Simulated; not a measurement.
Consider Ga₂Cu.

Space group P4/mmm; not relaxed (largest force 1.0 eV/Å).

```xyz
3
Lattice="2.8300 0.0000 0.0000 0.0000 2.8300 0.0000 0.0000 0.0000 5.8390" Properties=species:S:1:pos:R:3 pbc="T T T"
Ga    1.4150    1.4150    1.7225
Ga    1.4150    1.4150    4.1165
Cu    0.0000    0.0000    0.0000
```

Computed with an electronic-structure code, DFT PBE, scalar-relativistic, plane waves, PAW.

Question: What makes up the frontier states of this crystal?

Answer: The calculation finds no gap at the Fermi level. The states at the Fermi level: Ga 4p (60 %), Ga 4s (20 %) and Cu 3d (15 %) by Löwdin projection on a minimal orbital set; in space Ga about 70 % and Cu about 30 %.

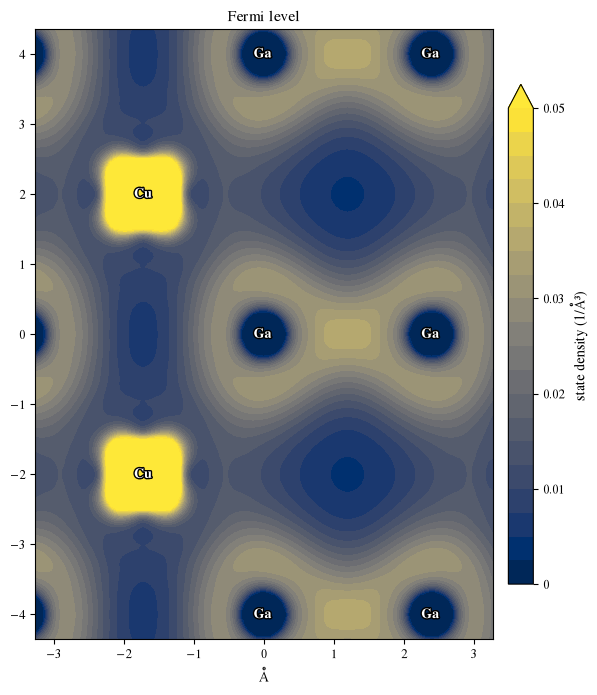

Computed densities of these states (window −0.25 to +0.25 eV about the Fermi level) on the (110) plane of the conventional cell.

In a PAW calculation such maps are meaningful between the atoms, not at the nuclei.

Cost of the run: 6.7 s on 1 thread of Arm Neoverse V2 (shared host), peak memory 0.39 GiB.
